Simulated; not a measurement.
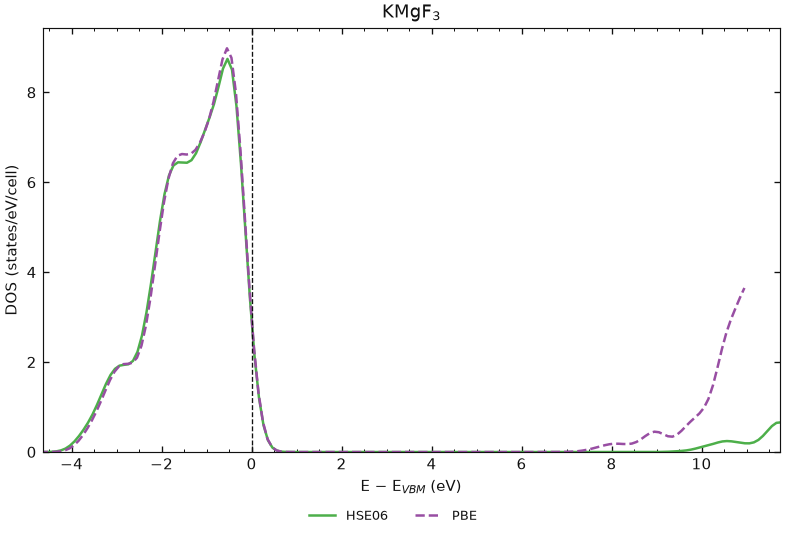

Total densities of states of cubic perovskite-type KMgF₃, space group Pm-3m, 5 atoms in the cell (cubic a = 3.986 Å), by two methods on the same cell. The DOS curves are built from the levels of the k mesh with Gaussians 0.55 eV wide, which also blur the band edges; ripples of that width can come from the mesh. Each is counted from its own valence-band top.

**What changes from one method to the other?**

HSE06 gives a gap of 9.58 eV and PBE gives a gap of 7.33 eV.

Settings. HSE06: built-in PAW, no spin polarisation, no spin-orbit coupling, 6×6×6 k mesh, 420 eV cutoff, Fermi-Dirac smearing of 0.05 eV. PBE: built-in PAW, no spin polarisation, no spin-orbit coupling, 7×7×7 k mesh, 420 eV cutoff, Fermi-Dirac smearing of 0.05 eV.

Gaps are the smallest over all k points computed. The cell is at 1 GPa in HSE06 and 4 GPa in PBE. HSE06: the PAW data sets were made with another functional. LDA, GGA and most meta-GGA functionals understate gaps.

Wall time of the runs with 5 atoms in the input: PBE band structure, 3.9 s on 2 threads of Intel Xeon at 2.7 GHz; HSE06 band structure, 56 s on one NVIDIA H100 GPU, with 2 threads of AMD EPYC 7R13 (Zen 3). This isn't a like-for-like benchmark. The hosts were shared with other jobs. The program was a development build.
